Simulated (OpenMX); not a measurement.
**TiSe$_{2}$: 7 runs along one coordinate**

System: TiSe$_{2}$ (P-3m1, 3 atoms in the cell).
Method: Kohn-Sham DFT of a periodic cell, PBE, OpenMX 2013 PBE set, no spin polarisation (OpenMX 3.8.5).

The 7 runs differ only in the geometry, by an even scaling of the cell at fixed fractional positions. The structure derives from an entry of the Crystallography Open Database.

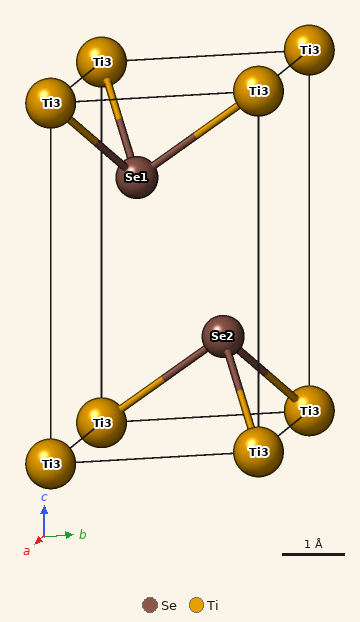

Figure 1. The structure of run 4 (ball-and-stick view of the cell of the calculation, seen slightly off an axis; atoms are numbered from 1 in the order of the input). An atom can appear more than once, as a periodic image.

## Input of run 4
```
System.CurrrentDirectory             ./
System.Name                          TiSe2
DATA.PATH                            ./DFT_DATA13
level.of.stdout                      1
level.of.fileout                     0
Species.Number                       2
<Definition.of.Atomic.Species
  Se  Se7.0-s3p2d1           Se_PBE13
  Ti  Ti7.0-s2p2d1           Ti_PBE13
Definition.of.Atomic.Species>

Atoms.Number                         3
Atoms.SpeciesAndCoordinates.Unit     FRAC
<Atoms.SpeciesAndCoordinates
    1  Se    0.6666666667    0.3333333333    0.7448000000   3.000  3.000
    2  Se    0.3333333333    0.6666666667    0.2552000000   3.000  3.000
    3  Ti    0.0000000000    0.0000000000    0.0000000000   6.000  6.000
Atoms.SpeciesAndCoordinates>

Atoms.UnitVectors.Unit               Ang
<Atoms.UnitVectors
     3.5360000000    0.0000000000    0.0000000000
    -1.7680000000    3.0622658278    0.0000000000
     0.0000000000    0.0000000000    6.0040000000
Atoms.UnitVectors>

scf.XcType                           GGA-PBE
scf.SpinPolarization                 off
scf.ElectronicTemperature            580.226
scf.energycutoff                     400.0
scf.maxIter                          100
scf.EigenvalueSolver                 band
scf.Kgrid                            9 9 5
scf.Mixing.Type                      rmm-diisk
scf.Init.Mixing.Weight               0.05
scf.Min.Mixing.Weight                0.001
scf.Max.Mixing.Weight                0.3
scf.Mixing.History                   25
scf.Mixing.StartPulay                8
scf.criterion                        1.0e-8
scf.stress.tensor                    on
MD.Type                              nomd
Band.dispersion                      on
Band.Nkpath                          9
<Band.kpath
   17   0.000000  0.000000  0.000000    0.500000  0.000000  0.000000  G M
   10   0.500000  0.000000  0.000000    0.333333  0.333333  0.000000  M K
   20   0.333333  0.333333  0.000000    0.000000  0.000000  0.000000  K G
    9   0.000000  0.000000  0.000000    0.000000  0.000000  0.500000  G A
   17   0.000000  0.000000  0.500000    0.500000  0.000000  0.500000  A L
   10   0.500000  0.000000  0.500000    0.333333  0.333333  0.500000  L H
   20   0.333333  0.333333  0.500000    0.000000  0.000000  0.500000  H A
    9   0.500000  0.000000  0.500000    0.500000  0.000000  0.000000  L M
    9   0.333333  0.333333  0.000000    0.333333  0.333333  0.500000  K H
Band.kpath>
```

Command:
```bash
openmx TiSe2.dat -nt 1 > TiSe2.std
```

Run 6 has the same physical settings and fractional positions; its lattice vectors (Å) are:
```
   3.582532    0.000000    0.000000
  -1.791266    3.102563    0.000000
   0.000000    0.000000    6.083009
```

## Results, with one run withheld

```csv
run,volume per atom (Å³),"free energy per atom, from the lowest run given (meV)"
1,20.371,27.86
2,20.804,13.15
3,21.237,4.03
4,21.671,0.00
5,22.104,0.57
6,22.538,?
7,22.971,13.79
```

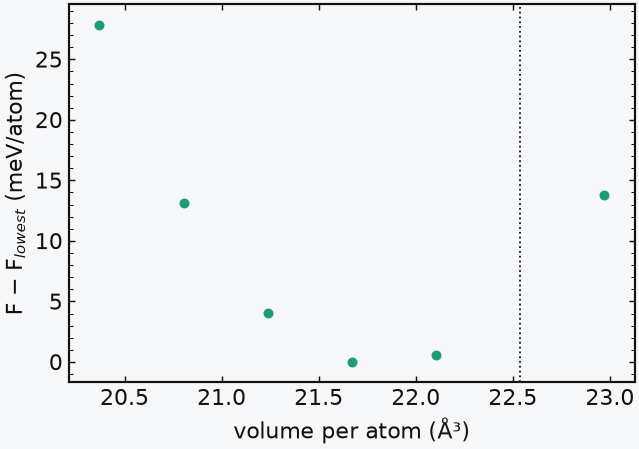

Figure 2. Free energy per atom of the runs given; the dotted line marks run 6.

Estimate the energy of run 6 from the others.

A cubic polynomial in V^(−2/3) (the Birch–Murnaghan form), fitted to the 6 runs given, misses them by at most 0.01 meV per atom. With x = V^(−2/3) − 0.12934 Å⁻², it reads F = 1.0295 + 2025.7 x + 7.7142e+05 x² + 1.0169e+05 x³ (meV per atom). At run 6 it gives 5.30 meV per atom, and the run itself gives 5.30. The fit has its minimum at 21.830 Å³ per atom, where V d²F/dV² gives 82.4 GPa. Cell shape and fractional positions are held, so this is the stiffness under even scaling; the relaxed bulk modulus wasn't computed and can be far lower in a crystal of layers, chains or molecules like this one.

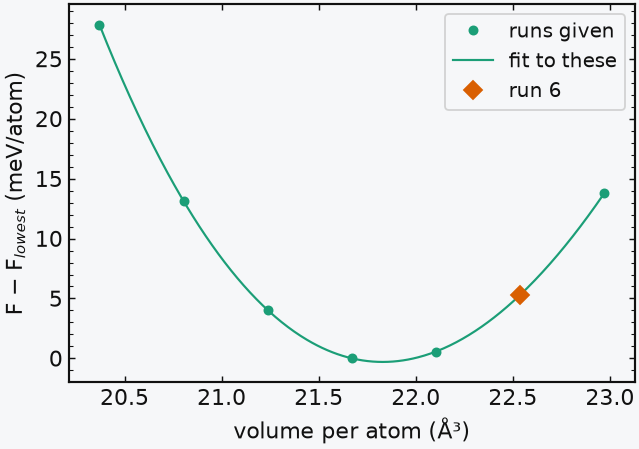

Figure 3. The fit and the withheld run.

## Some lines of the output (run 6)
```
[...]
  Cell_Volume =    456.273950221863 (Bohr^3)
        Total energy (Hartree) at MD = 1
   kloop=0
   kloop=1
   kloop=202
```

Notes: With a small basis of atomic orbitals these values can differ much from converged plane-wave results.

Wall-clock times with 3 atoms in the input: PBE single point (6 runs), 61 to 69 s each; PBE band structure, 73 s. They ran on one thread of Arm Neoverse V1. Each time covers all that its run computed. The hosts were shared, so the times are rough.
